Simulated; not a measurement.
# Single-point calculation, with input and output: C28H

- system: C28H (defect cell, 29 atoms in the cell)
- method: DFT, PBE, plane waves, norm-conserving potentials, no spin polarisation

The structure derives from a Materials Project entry.

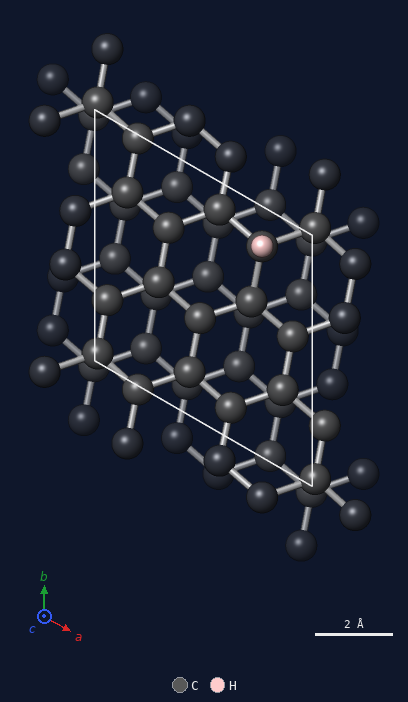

The input geometry (ball-and-stick view of the cell of the calculation, along the c axis; neighbours outside the cell are drawn fainter). An atom can appear more than once, as a periodic image. Near neighbours in the periodic cell (some may lie outside the picture): C has 3 C at 1.41 to 1.49 Å; C has 3 C at 1.49 Å and 1 H at 1.13 Å; H has 1 C at 1.13 Å.

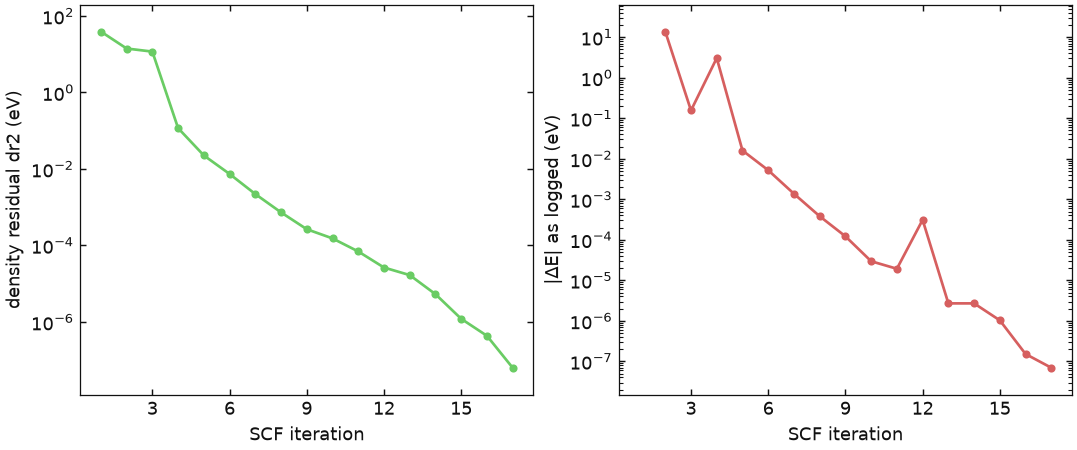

Convergence of the self-consistent field: density residual dr2 and size of the energy change against the SCF iteration. The residual falls at every step.

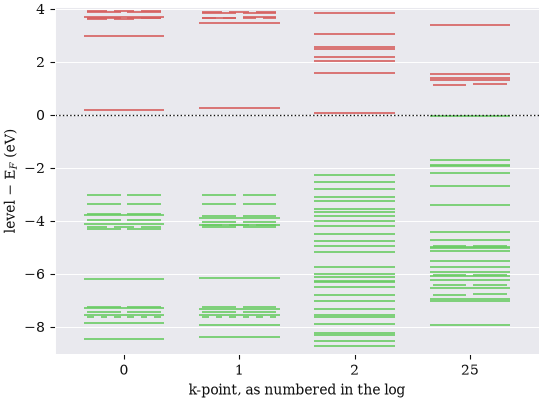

Kohn–Sham levels near the Fermi level (dotted) at the few k-points that the log prints; levels within 0.02 eV of each other stand side by side. The system is metallic on the full mesh.

The input that produced these results follows, with the program's output.

## The input
```yaml
crystal:
  lattice:
    - [1.2332663983, -6.4082401833, 0.0]
    - [4.9330655932, 4.2721601222, 0.0]
    - [0.0, 0.0, 8.4654490661]
  atoms:
    - { symbol: C, position: [0.8547947763, 0.2625569742, 0.2566350315] }
    - { symbol: C, position: [0.4262289501, 0.1196599458, 0.2566141228] }
    - { symbol: C, position: [-0.0023104012, -0.0231889467, 0.2568036036] }
    - { symbol: C, position: [0.7119127168, 0.5482088479, 0.2566370377] }
    - { symbol: C, position: [0.2833481188, 0.4053610752, 0.2565664319] }
    - { symbol: C, position: [0.5690242853, 0.833927247, 0.256795376] }
    - { symbol: C, position: [0.1405137616, 0.6910692978, 0.2565302443] }
    - { symbol: C, position: [0.8647557968, 0.3161612239, 0.7450637508] }
    - { symbol: C, position: [0.4364027545, 0.1740967017, 0.7378796944] }
    - { symbol: C, position: [0.0136314362, 0.0360181923, 0.7503069094] }
    - { symbol: C, position: [0.721147591, 0.5969119821, 0.7503723464] }
    - { symbol: C, position: [0.2943576005, 0.4603859207, 0.7450792354] }
    - { symbol: C, position: [0.5745180172, 0.8893966542, 0.7504548736] }
    - { symbol: C, position: [0.1501280832, 0.7456954681, 0.7450902699] }
    - { symbol: C, position: [0.6643084226, 0.3101186139, 0.2565923554] }
    - { symbol: C, position: [0.2357869701, 0.1673050457, 0.2566137029] }
    - { symbol: C, position: [0.8071672207, 0.0244539053, 0.2568514651] }
    - { symbol: C, position: [0.5214269923, 0.5958177695, 0.2566759385] }
    - { symbol: C, position: [0.0928922498, 0.4529904385, 0.256504058] }
    - { symbol: C, position: [0.3785631071, 0.8815527795, 0.2566243515] }
    - { symbol: C, position: [0.9500266752, 0.7386731283, 0.2566369626] }
    - { symbol: C, position: [0.9108677217, 0.5523709418, 0.7456732881] }
    - { symbol: C, position: [0.4848684223, 0.4120899181, 0.7428518063] }
    - { symbol: C, position: [0.0581754243, 0.2702757176, 0.7455949146] }
    - { symbol: C, position: [0.7697929201, 0.8407805562, 0.7869016118] }
    - { symbol: C, position: [0.3402675165, 0.699669293, 0.7456755233] }
    - { symbol: C, position: [0.6259661636, 0.1256536932, 0.7429334368] }
    - { symbol: C, position: [0.1984088896, 0.9845026584, 0.7428867233] }
    - { symbol: H, position: [0.7700630574, 0.8409561114, -0.0797817025] }
basis:
  xc_grid: 2
kpoints:
  mp_grid: { grid: [4, 4, 3], shift: [0.0, 0.0, 0.0] }
hamiltonian:
  xc: pbe
  pseudopotentials: { kind: nc, accuracy: standard }
scf:
  occupations: { method: gaussian, width: 0.1 }
  lower_state_search: standard
output:
  forces: true
  eigenvalues: true
```

Run as:
```bash
dft run input.yaml --threads 4 --pin off --max-ram 10240MiB --backend cpu --events-out ev --progress --plain --runs-dir out
```

## The program's output
```
Engine: dft, x86_64-unknown-linux-gnu
Pseudopotentials: kind: nc
Pseudopotential: C, nc, valence charge 4, recommended cutoff 1115.666836 eV (normal), C.nc.paw (PseudoDojo's, or run here from an input of PseudoDojo's; its table is named by hamiltonian.pseudopotentials.accuracy)
Pseudopotential: H, nc, valence charge 1, recommended cutoff 979.609905 eV (normal), H.nc.paw (PseudoDojo's, or run here from an input of PseudoDojo's; its table is named by hamiltonian.pseudopotentials.accuracy)
Functional definition: PBE
  parameter kappa = 0.804
  parameter beta = 0.06672455060314922
  exchange = pbe_x(kappa = kappa, mu = beta*pi^2/3)
  correlation = pbe_c(beta = beta)
Crystal: 29 atoms, lattice volume = 312.214 Å³
Basis set: ecut = 1115.666836 eV, 26429 PW (Γ), exchange–correlation on 144×144×192 points (8 copies of the dense FFT grid, shifted against one another)
Bands: 86, of which v1, the nominal top of the filled ones, is band 57 counted from 1 (56 counted from 0)
Symmetry: 1 space group operations
Space group: P1 (ITA 1), of the structure as read, at distance tolerance 6.8e-5 Å
k-points: 26 of 48 (time reversal used)
Non-local potential: C, projectors of the file, l = 0: 2, l = 1: 2
Non-local potential: H, projectors of the file, l = 0: 2, l = 1: 1
Initial density: superposition of atomic densities (chi_scale 0.1, normalization cell), built separately for each of the 2 bonded fragments (scf.initial_density.interfragment_charge_transfer: auto; true builds it for the cell as a whole; a typed value also counts as a typed key of the start: scf.initial_density.chi_scale says what that changes, if anything)
Initial wavefunctions: pseudopotential atomic-orbital guess
Functional: x = pbe(κ = 0.804, μ = 0.2195149727645171), c = pbe(β = 0.06672455060314922)
SCF iter   1: F=—  HF=-4621.114928 eV  |F-HF|=—  |Δ(HF+E_count)|=         —  Δρ=1.17e-1  dr2=3.91e1  ethr=3.10e-3  ⟨swp⟩=11.1  Hψ=15595  notcnv=0  defer=231
preconditioner: auto → LDOS  [insulator: Δε(μ)=0.159 eV  Ē_g=16.163 eV  σ=0.100 eV  W_gap=0.71  n_scr=60 (ndim 8)  ℏωp=22.3 eV  f_vac=0.113  D(μ)=4.86/eV (n_scr^D=22)  ε∞_Penn≈2.9  β→1.0]
SCF iter   2: F=—  HF=-4607.330188 eV  |F-HF|=—  |Δ(HF+E_count)|=    1.38e1  Δρ=5.37e-2  dr2=1.41e1  ethr=3.10e-3  ⟨swp⟩=4.5  Hψ=5738  notcnv=0  defer=577
SCF iter   3: F=—  HF=-4607.174369 eV  |F-HF|=—  |Δ(HF+E_count)|=   1.56e-1  Δρ=4.08e-2  dr2=1.17e1  ethr=3.10e-3  ⟨swp⟩=4.6  Hψ=4475  notcnv=0  defer=159
automatic band count: iteration 3 solves 70 bands in place of 86: the levels show a gap, and the empty bands left out lie too high to hold charge; the band table lists the bands solved (type scf.n_extra_bands for more)
SCF iter   4: F=—  HF=-4604.114305 eV  |F-HF|=—  |Δ(HF+E_count)|=    3.06e0  Δρ=6.56e-3  dr2=1.17e-1  ethr=3.10e-3  ⟨swp⟩=3.3  Hψ=3591  notcnv=0  defer=142
SCF iter   5: F=—  HF=-4604.098339 eV  |F-HF|=—  |Δ(HF+E_count)|=   1.60e-2  Δρ=2.42e-3  dr2=2.26e-2  ethr=1.04e-4  ⟨swp⟩=5.1  Hψ=6777  notcnv=0  defer=539
automatic band count: iteration 5 solves 86 bands in place of 70: the levels no longer show a gap clear of their residuals, so the SCF keeps every band
SCF iter   6: F=—  HF=-4604.093121 eV  |F-HF|=—  |Δ(HF+E_count)|=   5.22e-3  Δρ=1.45e-3  dr2=7.41e-3  ethr=2.00e-5  ⟨swp⟩=2.2  Hψ=3365  notcnv=0  defer=538
SCF iter   7: F=—  HF=-4604.091753 eV  |F-HF|=—  |Δ(HF+E_count)|=   1.37e-3  Δρ=6.69e-4  dr2=2.21e-3  ethr=6.56e-6  ⟨swp⟩=2.1  Hψ=3037  notcnv=0  defer=538
SCF iter   8: F=—  HF=-4604.091371 eV  |F-HF|=—  |Δ(HF+E_count)|=   3.82e-4  Δρ=4.28e-4  dr2=7.33e-4  ethr=1.96e-6  ⟨swp⟩=2.0  Hψ=2761  notcnv=0  defer=538
SCF iter   9: F=—  HF=-4604.091248 eV  |F-HF|=—  |Δ(HF+E_count)|=   1.22e-4  Δρ=2.57e-4  dr2=2.66e-4  ethr=6.49e-7  ⟨swp⟩=2.1  Hψ=2184  notcnv=0  defer=538
SCF iter  10: F=—  HF=-4604.091219 eV  |F-HF|=—  |Δ(HF+E_count)|=   2.96e-5  Δρ=1.81e-4  dr2=1.53e-4  ethr=2.35e-7  ⟨swp⟩=2.0  Hψ=2648  notcnv=0  defer=538
SCF iter  11: F=—  HF=-4604.091200 eV  |F-HF|=—  |Δ(HF+E_count)|=   1.93e-5  Δρ=1.12e-4  dr2=6.97e-5  ethr=1.35e-7  ⟨swp⟩=2.0  Hψ=2905  notcnv=0  defer=538
SCF iter  12: F=—  HF=-4604.091511 eV  |F-HF|=—  |Δ(HF+E_count)|=   3.11e-4  Δρ=6.98e-5  dr2=2.65e-5  ethr=6.17e-8  ⟨swp⟩=2.0  Hψ=2450  notcnv=0  defer=538
SCF iter  13: F=—  HF=-4604.091508 eV  |F-HF|=—  |Δ(HF+E_count)|=   2.70e-6  Δρ=5.69e-5  dr2=1.68e-5  ethr=2.34e-8  ⟨swp⟩=2.0  Hψ=2697  notcnv=0  defer=538
SCF iter  14: F=—  HF=-4604.091505 eV  |F-HF|=—  |Δ(HF+E_count)|=   2.70e-6  Δρ=3.55e-5  dr2=5.33e-6  ethr=1.49e-8  ⟨swp⟩=2.1  Hψ=2734  notcnv=0  defer=538
SCF iter  15: F=—  HF=-4604.091504 eV  |F-HF|=—  |Δ(HF+E_count)|=   1.03e-6  Δρ=1.86e-5  dr2=1.21e-6  ethr=4.72e-9  ⟨swp⟩=2.8  Hψ=2923  notcnv=0  defer=538
SCF iter  16: F=—  HF=-4604.091504 eV  |F-HF|=—  |Δ(HF+E_count)|=   1.52e-7  Δρ=1.11e-5  dr2=4.35e-7  ethr=1.07e-9  ⟨swp⟩=2.0  Hψ=2822  notcnv=0  defer=538
SCF iter  17: F=-4604.091504 eV  HF=-4604.091504 eV  |F-HF|=2.44e-8  |Δ(HF+E_count)|=   6.96e-8  Δρ=5.10e-6  dr2=6.35e-8  ethr=8.85e-11  ⟨swp⟩=27.0  Hψ=23753  notcnv=0
SCF 1 converged in 17 iterations: F = -4604.091504 eV  dr2 = 6.35e-8
SCF converged after 17 iterations
Free energy (F): -4604.091504 eV
Harris-Foulkes:  -4604.091504 eV  (|F-HF|=2.44e-8)
Internal energy: -4604.055251 eV  (E = F + TS)
E sigma→0 (E₀):  -4604.073377 eV
Entropy (-TS):   -0.036253 eV (-1.250 meV/atom)
Fermi energy:    5.012807 eV
--- Per-component energies (eV) ---
  E_band       = -491.260924
  E_kinetic    = 3217.337386
  E_local      = -5950.708500  (includes V_loc(G=0)·N_el)
  E_nonlocal   = -219.565976
  E_hartree    = 2131.843857
  E_xc         = -1644.777704
  E_vxc        = -1802.010544  (∫ρ·V_xc dr)
  E_ewald      = -2138.184315
  E_smearing   = -0.036253  (= −TS)
  E_closure    = -0.000000  (closes the sum)
  Σ components = -4604.091504   (vs F -4604.091504, Δ=0.00e0)
--- Forces (eV/Å), atoms counted from 1 ---
  atom   1  C      0.00692971     0.00269839     0.00281415
  atom   2  C      0.00000067     0.00141533    -0.00025588
  atom   3  C      0.00706074    -0.00374252    -0.00995357
  atom   4  C     -0.00762158    -0.00644170     0.00232071
  atom   5  C     -0.00643147     0.00303339     0.00168017
  atom   6  C      0.00057445     0.00653819    -0.00655254
  atom   7  C      0.00019444    -0.00300782     0.00189308
  atom   8  C      0.00439537    -0.01042165    -0.00224854
  atom   9  C     -0.00617458    -0.00618638    -0.00715580
  atom  10  C     -0.00245192     0.00057753     0.00646108
  atom  11  C     -0.00379344    -0.00002546     0.00598668
  atom  12  C      0.00439864     0.00122375    -0.00755437
  atom  13  C     -0.00432875    -0.00314226     0.00354858
  atom  14  C      0.00778218     0.00359547    -0.00254878
  atom  15  C     -0.00276274    -0.00122774    -0.00122865
  atom  16  C      0.00295823    -0.00203806     0.00201874
  atom  17  C      0.00713247     0.00102143    -0.00633883
  atom  18  C     -0.00730229     0.00151233    -0.00285953
  atom  19  C     -0.00004098     0.00135990     0.00601015
  atom  20  C      0.00128227     0.00885558     0.00062343
  atom  21  C      0.00059134    -0.00837494     0.00109335
  atom  22  C     -0.01187021     0.00041389    -0.00738982
  atom  23  C     -0.00535315     0.00683012     0.00215771
  atom  24  C      0.00033191     0.00258333    -0.00156326
  atom  25  C     -0.00063356     0.00189479     0.02923879
  atom  26  C     -0.00278396     0.00158299    -0.00085161
  atom  27  C      0.01168952     0.00956499    -0.00391633
  atom  28  C      0.00811748    -0.01305460    -0.00324917
  atom  29  H     -0.00189135     0.00298260    -0.00208294
  max |Σ_I F_I| component: 9.70e-5 eV/Å
--- Band table (eV; the first three rows and the last of 26) ---
  k-point 0: bands = ["-14.8455", "-14.6596", "-11.5628", "-11.5543", "-11.5534", "-11.5445", "-11.5444", "-11.5407", "-11.4736", "-11.4375", "-11.4370", "-11.3274", "-11.2637", "-11.2631", "-5.7642", "-5.4139", "-5.4138", "-5.4119", "-5.4118", "-5.4115", "-5.4093", "-5.2761", "-5.2754", "-5.2358", "-5.0295", "-5.0285", "-3.4384", "-2.8460", "-2.6407", "-2.6373", "-2.6370", "-2.6341", "-2.6328", "-2.6327", "-2.5628", "-2.4506", "-2.4504", "-2.2965", "-2.2643", "-2.2641", "-1.1818", "0.6788", "0.6810", "0.7660", "0.7669", "0.7685", "0.8793", "1.0513", "1.0525", "1.2110", "1.2481", "1.2500", "1.6323", "1.6326", "1.9939", "1.9945", "5.2004", "7.9677", "8.6324", "8.6370", "8.6506", "8.6550", "8.6592", "8.6881", "8.8743", "8.8849", "8.9088", "8.9165", "8.9265", "10.9128", "11.7139", "12.0056", "12.0061", "12.2256", "12.2258", "12.2805", "13.0756", "13.0757", "13.1323", "13.1340", "13.7978", "14.1645", "14.1724", "14.2689", "14.3096", "14.3149"]
  k-point 1: bands = ["-14.8437", "-14.6616", "-11.5590", "-11.5534", "-11.5523", "-11.5435", "-11.5434", "-11.5400", "-11.4775", "-11.4390", "-11.4385", "-11.3282", "-11.2643", "-11.2637", "-5.7626", "-5.4137", "-5.4136", "-5.4117", "-5.4117", "-5.4114", "-5.4094", "-5.2763", "-5.2757", "-5.2360", "-5.0296", "-5.0286", "-3.3715", "-2.9159", "-2.6407", "-2.6373", "-2.6370", "-2.6341", "-2.6328", "-2.6327", "-2.5639", "-2.4507", "-2.4504", "-2.3165", "-2.2642", "-2.2640", "-1.1635", "0.7669", "0.7683", "0.8326", "0.8350", "0.8388", "0.8563", "0.9570", "0.9580", "1.1283", "1.1720", "1.1727", "1.6323", "1.6326", "1.9905", "1.9912", "5.2488", "8.4750", "8.6556", "8.6580", "8.6718", "8.6738", "8.6765", "8.6838", "8.8517", "8.8559", "8.8828", "8.8954", "8.8980", "9.9221", "11.8502", "12.4455", "12.4549", "12.7124", "12.7151", "12.7730", "13.0757", "13.0761", "13.1514", "13.1594", "13.4035", "13.8094", "13.8297", "13.9387", "13.9420", "13.9829"]
  k-point 2: bands = ["-14.6350", "-14.4495", "-12.9699", "-12.7879", "-12.1535", "-12.1519", "-12.0156", "-11.9243", "-10.5711", "-10.5673", "-10.4356", "-10.3510", "-9.8229", "-9.6527", "-7.3393", "-7.2794", "-7.2174", "-7.0571", "-5.8651", "-5.7600", "-5.1095", "-4.9813", "-4.2894", "-4.2090", "-4.1646", "-4.0535", "-3.7063", "-3.5271", "-3.2882", "-3.2455", "-2.8895", "-2.6371", "-2.5533", "-2.3381", "-2.0293", "-1.7866", "-1.5036", "-1.3170", "-1.2639", "-1.1178", "-0.9920", "-0.7202", "-0.1850", "0.0622", "0.2616", "0.4931", "0.8230", "1.0124", "1.1862", "1.3337", "1.4486", "1.7581", "1.9221", "2.2051", "2.4582", "2.7290", "5.0663", "6.5887", "7.0338", "7.2001", "7.4969", "7.5722", "8.0536", "8.8541", "9.4240", "9.6761", "9.7995", "10.2258", "10.8077", "11.1373", "11.2527", "11.3194", "11.4519", "12.5534", "12.5972", "12.7172", "12.8840", "13.0563", "13.1693", "13.1964", "13.3842", "13.4624", "13.8039", "13.8599", "13.9065", "14.0175"]
  k-point 25: bands = ["-14.0096", "-14.0000", "-13.8516", "-13.7945", "-12.3545", "-12.3538", "-12.2196", "-12.1264", "-9.6069", "-9.4659", "-9.2998", "-9.2953", "-9.1959", "-9.0916", "-8.5699", "-8.3563", "-7.5335", "-7.5296", "-7.4068", "-7.2874", "-4.7208", "-4.6178", "-4.6172", "-4.4026", "-4.3979", "-4.3534", "-4.1984", "-4.1008", "-2.9093", "-2.0204", "-1.9380", "-1.7784", "-1.7600", "-1.5307", "-1.4109", "-1.4059", "-1.2274", "-1.0713", "-1.0489", "-1.0439", "-0.9214", "-0.7483", "-0.5062", "-0.1395", "-0.0175", "0.0299", "0.0627", "0.0666", "0.2760", "0.5818", "1.6105", "2.3206", "2.8073", "3.0659", "3.0968", "3.2966", "4.9671", "6.1422", "6.1594", "6.3374", "6.3915", "6.5539", "8.3813", "9.5135", "9.6078", "9.8347", "9.8489", "10.0094", "10.7748", "11.0426", "11.4441", "11.6075", "12.1260", "12.1913", "12.4959", "12.8536", "12.9447", "13.0480", "13.0716", "13.1833", "13.2676", "13.4718", "13.4782", "13.4855", "13.5351", "13.5463"]
```

## Key numbers

- outcome: converged
- electrons treated: 113
- free energy: −4604.0915 eV
- Fermi energy: 5.013 eV
- gap on the k-point mesh: none (metallic)
- largest force (length of the vector): 0.029 eV/Å
- hardware: 4 threads of AMD EPYC (Zen 3), 189 GiB of memory available, shared host
- wall time: 4.5 min (CPU time 17 min)
- peak memory: 3.1 GiB

## Notes

Settings noted for this run: hamiltonian.pseudopotentials set to {"kind": "nc", "accuracy": "standard"}; scf.lower_state_search set to standard; basis.ecutwfc removed.
